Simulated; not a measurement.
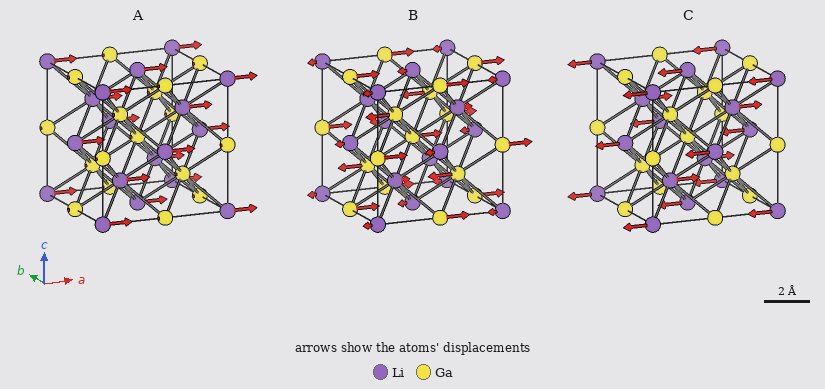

Three optical modes of a crystal of LiGa at 1.02 times its rest volume at the zone centre, in no order (one member of each degenerate set). The red arrows give the relative displacements of the atoms. A ball-and-stick model of the conventional cell (4 times the calculation's cell), seen slightly off an axis. Lengths and directions refer to the drawn axes.

Computed with DFT LDA, scalar-relativistic, plane waves, PAW. (plane-wave cutoff 420 eV; k-point mesh 12 × 12 × 12; occupations fermi dirac; smearing width 0.15 eV; no spin polarisation)

The frequencies depend somewhat on the k-mesh and the smearing.

> Rank the modes by frequency, softest first.

B (177 cm⁻¹), A (251 cm⁻¹), C (365 cm⁻¹). B, T₂g: All motion is along a; atoms of one kind move against one another, with no net shift of any sublattice; the kinetic energy is shared as Ga 98 %, Li 2 %. A, T₁u: The Li sublattice moves against the Ga sublattice, along a; the kinetic energy is shared as Li 91 %, Ga 9 %. C, T₂g: The Ga atoms hardly move; all motion is along a; atoms of one kind move against one another, with no net shift of their sublattice; the kinetic energy is shared as Li 98 %, Ga 2 %. The crystal is metallic in this run.

Cost: the LDA phonon run behind this needed 57 s (wall time) on one thread of Arm Neoverse V2, with a peak memory of 0.9 GiB. Launch command: `dft run input.yaml --threads 1 --pin off --max-ram 3072MiB --backend cpu --events-out ev --progress --plain --runs-dir out`. The host was shared, and the program was a development build.
